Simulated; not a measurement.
Take the following structure.

```
CELL_PARAMETERS angstrom
5.99234 0.00000 0.00000
0.00000 5.99234 0.00000
0.00000 0.00000 5.99234
ATOMIC_POSITIONS crystal
Hg 0.00000 0.00000 0.00000
S 0.25000 0.25000 0.25000
Hg 0.00000 0.50000 0.50000
S 0.25000 0.75000 0.75000
Hg 0.50000 0.00000 0.50000
S 0.75000 0.25000 0.75000
Hg 0.50000 0.50000 0.00000
S 0.75000 0.75000 0.25000
```

Question: Say what kind of structure these coordinates give.

Answer: The solid is HgS. The lattice is face-centred cubic and the space group F-43m (No. 216). Prototype: zinc blende (sphalerite type). With Z = 4, the cell contains 4 Hg, 4 S. Each Hg is bonded to four S in a tetrahedral arrangement at 2.59 Å. The coordination shell of S holds four Hg in a tetrahedral arrangement at 2.59 Å. The bonds build a three-dimensional framework.

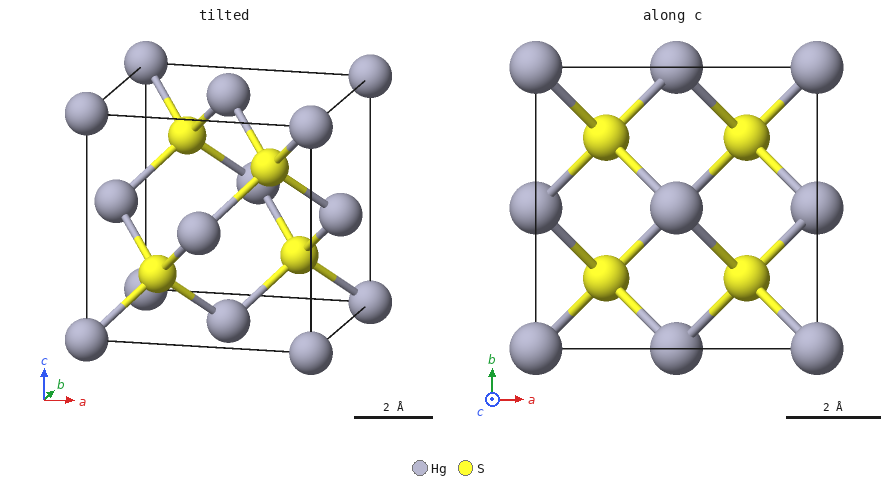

Ball-and-stick representation of a periodic structure, projected slightly off an axis and along the c axis. The conventional unit cell is outlined; an atom on or near a face, edge or corner is repeated at each equivalent position. Colours: mercury light grey, sulfur yellow.

Its origin is a structure as deposited in the Crystallography Open Database. Earlier steps of the study, as a rule a relaxation of our own, may have changed the cell and positions, so they can lie some per cent off the listed ones. A calculation with the program used it as input.

Run time: the PBE single point with spin-orbit coupling behind this (2 atoms in its input) needed 4.9 s of wall time on 4 threads of Arm Neoverse V2, with a peak memory of 0.56 GiB. The command was `dft run input.yaml --threads 4 --pin off --max-ram 7168MiB --backend cpu --events-out ev --progress --plain --runs-dir out`. The host was shared, and the program was a development build.
